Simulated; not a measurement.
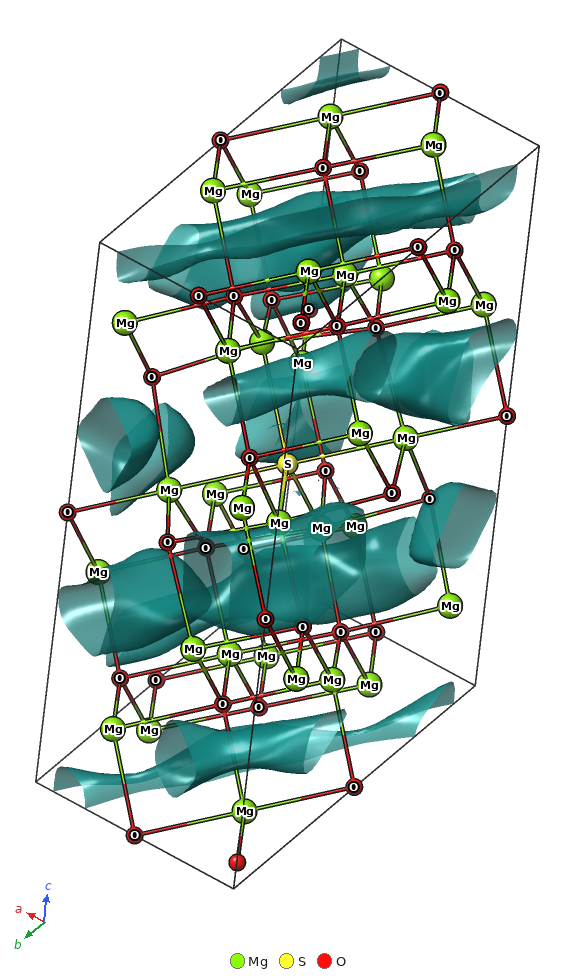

The picture shows: S on an oxygen site in MgO (48-site supercell, charge −1 at the neutral defect's positions). Change of density from the neutral defect, for each electron added, positive where density is gained: teal surfaces at +0.004, none at −0.004 1/Å³, in the supercell (defect at the centre) seen at an oblique angle (the regions close to the nuclei are left out). Cores are masked to 0.9 Å (Mg), 0.7 Å (S) and 0.6 Å (O).

Host space group P6_3/mmc; k mesh 2×2×2, Gaussian smearing of 0.05 eV; spin-polarised; the charge is compensated by a uniform background, with no correction for the cell's size. The host cell comes from a database of computed structures, not from a measurement. Periodic copies of the defect are only 7.3 Å apart, so its states may overlap. The defect started at one place with small seeded moments; other sites and spin states weren't tried.

Theory: DFT PBE, scalar-relativistic, plane waves, PAW.

Core electrons are frozen (PAW), so the fields are smoothed inside the atomic spheres.

### Where does the charge come from or go?

The map is the change of the whole density, so it holds the host's screening as well as the carrier: under 10 % of it stands above the even share that like atoms far from the site hold, and under 10 % lies on the six atoms within 2.3 Å of the site, out of 48. The largest shares are on one O atom 4.2 Å from the site (under 10 %). Shares are sums over atomic cells sized by the Bader volumes. The moment goes from 0.0 to 0.1 μB. The charged cell has no gap at its Fermi level and the moment changes by less than the charge: the charge is exchanged largely with partly filled bands or levels, so in this small cell it isn't a clean charge state of the defect, whatever the isolated defect does.

Cost: 4 timed runs behind this (inputs of 48 atoms) needed 5.8 s to 2.5 min of wall time each, on 4 threads of Intel Xeon Platinum 8488C (Sapphire Rapids). Launch command: `dft run input.yaml --threads 4 --pin off --max-ram 10240MiB --backend cpu --events-out ev --progress --plain --runs-dir out`. The machines were shared, and the program was a development build.
